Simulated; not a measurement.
## A series of single points on TiAl3

System: TiAl3 (P4/mmm, 4 atoms in the cell).
Method: DFT r2SCAN, scalar-relativistic, plane waves, PAW, no spin polarisation.

The 5 runs differ only in the geometry, by a strain of the cell at fixed fractional positions. Against run 3, the strain is εxx = η and εyy = η. The structure derives from a Materials Project entry.

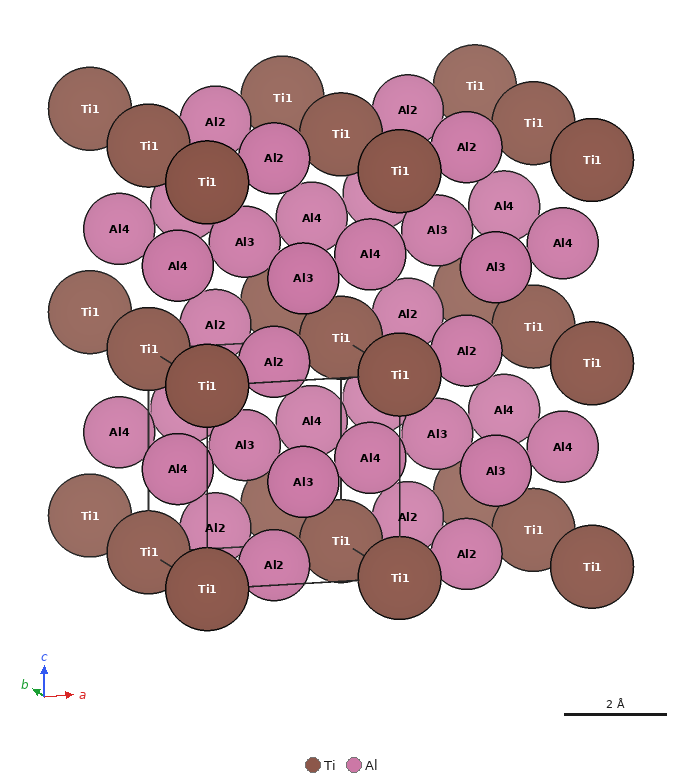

Figure 1. The structure of run 3 (spheres-only view of the cell of the calculation, repeated 2 × 2 × 2, seen slightly off an axis; atoms are numbered from 1 in the order of the input). An atom can appear more than once, as a periodic image.

### Input of run 3
```yaml
crystal:
  lattice:
    - [3.95567125, 0.0, 0.0]
    - [0.0, 3.95567125, 0.0]
    - [0.0, 0.0, 4.0743413875]
  atoms:
    - { symbol: Ti, position: [0.0, 0.0, 0.0] }
    - { symbol: Al, position: [0.5, 0.5, 0.0] }
    - { symbol: Al, position: [0.5, 0.0, 0.5] }
    - { symbol: Al, position: [0.0, 0.5, 0.5] }
basis:
  ecutwfc: 500
kpoints:
  mp_grid: { grid: [12, 12, 12] }
hamiltonian:
  xc: r2scan
scf:
  occupations: { method: gaussian, width: 0.15 }
output:
  forces: true
  stress: true
  eigenvalues: true
```

Command:
```bash
dft run input.yaml --threads 2 --pin off --max-ram 5120MiB --backend cpu --events-out ev --progress --plain --runs-dir out
```

Run 2 differs from it as follows:
```diff
-    - [3.95567125, 0.0, 0.0]
-    - [0.0, 3.95567125, 0.0]
+    - [3.8963361812, 0.0, 0.0]
+    - [0.0, 3.8963361812, 0.0]
```

### Results, with one run withheld

| run | strain parameter η (%) | free energy per atom, from the lowest run given (meV) | pressure (GPa) |
| --- | --- | --- | --- |
| 1 | −3.0000 | 13.64 | 4.20 |
| 2 | −1.5000 | ? | ? |
| 3 | 0.0000 | 0.00 | −3.13 |
| 4 | 1.5000 | 11.29 | −6.05 |
| 5 | 3.0000 | 32.86 | −8.55 |

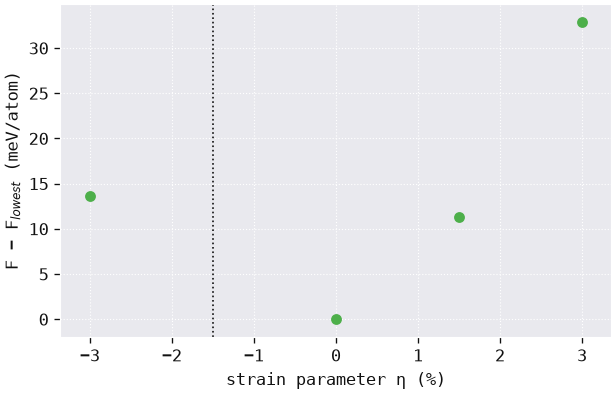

Figure 2. Free energy per atom of the runs given; the dotted line marks run 2.

Estimate the energy of run 2 from the others.

A quadratic polynomial in the coordinate, fitted to the 4 runs given, misses them by at most 0.39 meV per atom. With x = η − 0.3750, it reads F = 1.8664 + 5.1531 x + 2.5562 x² (meV per atom). At run 2 it gives 1.19 meV per atom, and the run itself gives 0.30. The fit has its minimum at η = −0.6330 %.

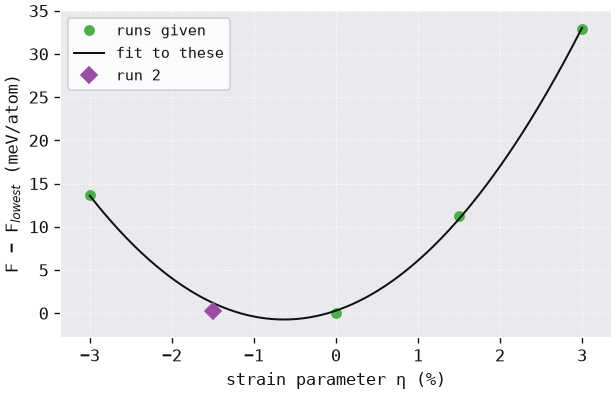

Figure 3. The fit and the withheld run.

### Output, shortened to warnings, some set-up lines, iterations and results (run 2)
```
Basis set: ecut = 500 eV, 1575 PW (Γ), exchange–correlation on 120×120×120 points (64 copies of the dense FFT grid, shifted against one another)
Symmetry: 16 space group operations
k-points: 196 of 1728
Initial density: superposition of atomic densities (neutral atoms: chi_scale 0, normalization atom), corrected by the library's trained network
[...]
SCF iter   1: F=—  HF=-4127.177269 eV  |F-HF|=—  |Δ(HF+E_count)|=         —  Δρ=1.01e-2  dr2=6.79e-2  dr2_τ=3.12e-2  ethr=1.77e-3  ⟨swp⟩=5.2  Hψ=16692  notcnv=0
SCF iter   2: F=—  HF=-4127.230683 eV  |F-HF|=—  |Δ(HF+E_count)|=   5.34e-2  Δρ=4.91e-3  dr2=2.18e-2  dr2_τ=2.32e-3  ethr=3.23e-4  ⟨swp⟩=2.0  Hψ=7245  notcnv=0  defer=6
SCF iter   3: F=—  HF=-4127.229052 eV  |F-HF|=—  |Δ(HF+E_count)|=   1.63e-3  Δρ=2.41e-3  dr2=3.29e-3  dr2_τ=6.98e-5  ethr=1.04e-4  ⟨swp⟩=2.1  Hψ=3917  notcnv=0  defer=6
SCF iter   4: F=—  HF=-4127.228846 eV  |F-HF|=—  |Δ(HF+E_count)|=   2.06e-4  Δρ=3.06e-4  dr2=4.23e-5  dr2_τ=4.37e-6  ethr=1.57e-5  ⟨swp⟩=2.5  Hψ=4803  notcnv=0  defer=6
SCF iter   5: F=—  HF=-4127.228885 eV  |F-HF|=—  |Δ(HF+E_count)|=   3.84e-5  Δρ=1.10e-4  dr2=9.28e-6  dr2_τ=3.58e-7  ethr=2.01e-7  ⟨swp⟩=2.1  Hψ=4297  notcnv=0  defer=6
SCF iter   6: F=—  HF=-4127.228884 eV  |F-HF|=—  |Δ(HF+E_count)|=   1.09e-6  Δρ=2.01e-5  dr2=4.49e-7  dr2_τ=1.16e-8  ethr=4.42e-8  ⟨swp⟩=2.3  Hψ=4136  notcnv=0  defer=6
SCF iter   7: F=-4127.228884 eV  HF=-4127.228884 eV  |F-HF|=7.24e-9  |Δ(HF+E_count)|=   2.16e-8  Δρ=5.22e-6  dr2=2.07e-8  dr2_τ=8.25e-10  ethr=4.76e-10  ⟨swp⟩=4.4  Hψ=10323  …
SCF 1 converged in 7 iterations: F = -4127.228884 eV  dr2 = 2.07e-8
SCF converged after 7 iterations
Free energy (F): -4127.228884 eV
Harris-Foulkes:  -4127.228884 eV  (|F-HF|=7.24e-9)
Internal energy: -4127.203100 eV  (E = F + TS)
E sigma→0 (E₀):  -4127.215992 eV
Entropy (-TS):   -0.025784 eV (-6.446 meV/atom)
Fermi energy:    10.518758 eV
--- Per-component energies (eV) ---
  E_band       = -161.755185
  E_kinetic    = 346.704167
  E_local      = -1181.044964  (includes V_loc(G=0)·N_el)
  E_nonlocal   = 38.085912
  E_hartree    = 521.478959
  E_xc         = -205.099277
  E_vxc        = -228.877115  (∫ρ·V_xc dr)
  E_paw        = -2477.590736  (= ΣΔE_a)
  E_vpaw       = -192.363736  (= ΣTr[D̂ρ^β])
  E_aug_tail   = 0.000093  (compensation charges beyond the density's cutoff)
  E_vtau       = 12.787080  (kinetic-family band-sum trace: ∫τ·v_τ [+ j·A + Jᵃ·Aᵃ] dr)
  E_ewald      = -1169.303473
  E_core_change = -0.433781  (= ΣΔE_core)
  E_smearing   = -0.025784  (= −TS)
  E_closure    = -0.000000  (closes the sum)
  Σ components = -4127.228884   (vs F -4127.228884, Δ=0.00e0)
--- Forces (eV/Å), atoms counted from 1 ---
  atom   1  Ti     0.00000000    -0.00000000     0.00000000
  atom   2  Al     0.00000000     0.00000000     0.00000000
  atom   3  Al    -0.00000000    -0.00000000     0.00000000
  atom   4  Al     0.00000000    -0.00000000     0.00000000
  max |Σ_I F_I| component: 1.36e-31 eV/Å
--- Stress (GPa, compression-positive) ---
        2.234236       0.000000       0.000000
        0.000000       2.234236       0.000000
        0.000000       0.000000      -3.661467
  P = ⅓ Tr σ = 0.2690 GPa (2.690 kbar)
```

Cost: 5 timed runs behind this (r2SCAN single point; inputs of 4 atoms) took 3.4 to 11 s of wall time each (median 8.4 s), on 2 threads of Intel Xeon Platinum 8488C (Sapphire Rapids). The hosts were shared, so the times are rough. The program was a development build.
